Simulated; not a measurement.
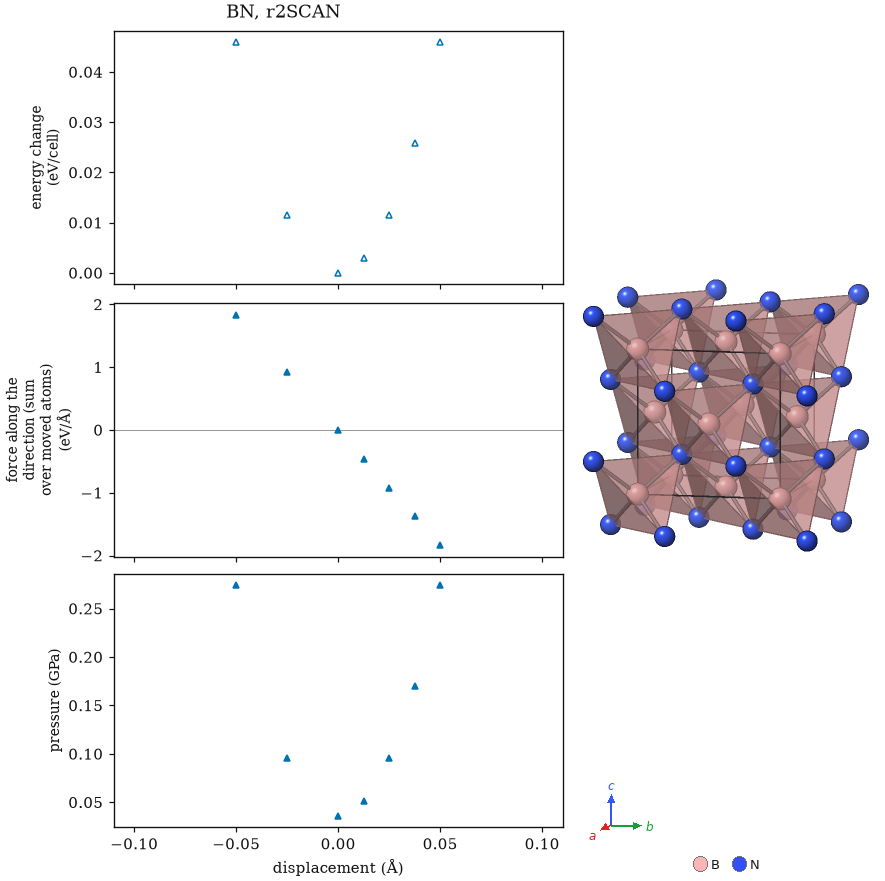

The plot gives the computed energy change, force along the direction (sum over moved atoms) and pressure against displacement for BN, space group F-43m (No. 216). The cell is drawn beside the plot.

Structure:
```
CELL_PARAMETERS angstrom
3.60963 0.00000 0.00000
0.00000 -3.60963 0.00000
0.00000 0.00000 -3.60963
ATOMIC_POSITIONS crystal
B 0.00000 0.00000 0.00000
B 0.50000 0.50000 0.00000
B 0.50000 0.00000 0.50000
B 0.00000 0.50000 0.50000
N 0.75000 0.75000 0.75000
N 0.25000 0.25000 0.75000
N 0.25000 0.75000 0.25000
N 0.75000 0.25000 0.25000
```

Computed with an electronic-structure code: one atom of a crystal moved along a line, all else fixed, by plane-wave density functional theory with PAW datasets, free energies less that of the undisturbed cell, pressure positive in compression; scalar-relativistic. Level: r2SCAN, no spin polarisation.

- wave cutoff: 500 eV
- k mesh: 6×6×6
- occupations: Gaussian
- smearing width: 0.05 eV
- k shift: (0, 0, 0) (mesh steps)
- start: relaxed
- moved atom: 5
- direction: (0, 1, 0) (Cartesian unit vector)

The points at displacement −0.075, −0.025, 0.05 and 0.1 follow from computed ones by symmetry.

The points at displacement −0.1000 Å, −0.0750 Å, 0.0625 Å, 0.0750 Å, 0.0875 Å and 0.1000 Å are left out of the plot. What values does the calculation give there?

```json
{"displacement (Å)": "-0.1000", "energy change (eV/cell)": "0.1832", "force along the direction (sum over moved atoms) (eV/Å)": "3.65", "pressure (GPa)": "0.983"}
{"displacement (Å)": "-0.0750", "energy change (eV/cell)": "0.1032", "force along the direction (sum over moved atoms) (eV/Å)": "2.75", "pressure (GPa)": "0.570"}
{"displacement (Å)": "0.0625", "energy change (eV/cell)": "0.0717", "force along the direction (sum over moved atoms) (eV/Å)": "-2.29", "pressure (GPa)": "0.407"}
{"displacement (Å)": "0.0750", "energy change (eV/cell)": "0.1032", "force along the direction (sum over moved atoms) (eV/Å)": "-2.75", "pressure (GPa)": "0.570"}
{"displacement (Å)": "0.0875", "energy change (eV/cell)": "0.1404", "force along the direction (sum over moved atoms) (eV/Å)": "-3.20", "pressure (GPa)": "0.762"}
{"displacement (Å)": "0.1000", "energy change (eV/cell)": "0.1832", "force along the direction (sum over moved atoms) (eV/Å)": "-3.65", "pressure (GPa)": "0.983"}
```

Run times: 8 of the runs behind this (r2SCAN single point; inputs of 8 atoms) took 2.3 to 6 s of wall time each (median 5.8 s), on one thread of Intel Xeon 6975P-C (Granite Rapids). Launch command: `dft run input.yaml --threads 1 --pin off --max-ram 2560MiB --backend cpu --events-out ev --progress --plain --runs-dir out`. The hosts were shared, so the times are rough. The program was a development build.
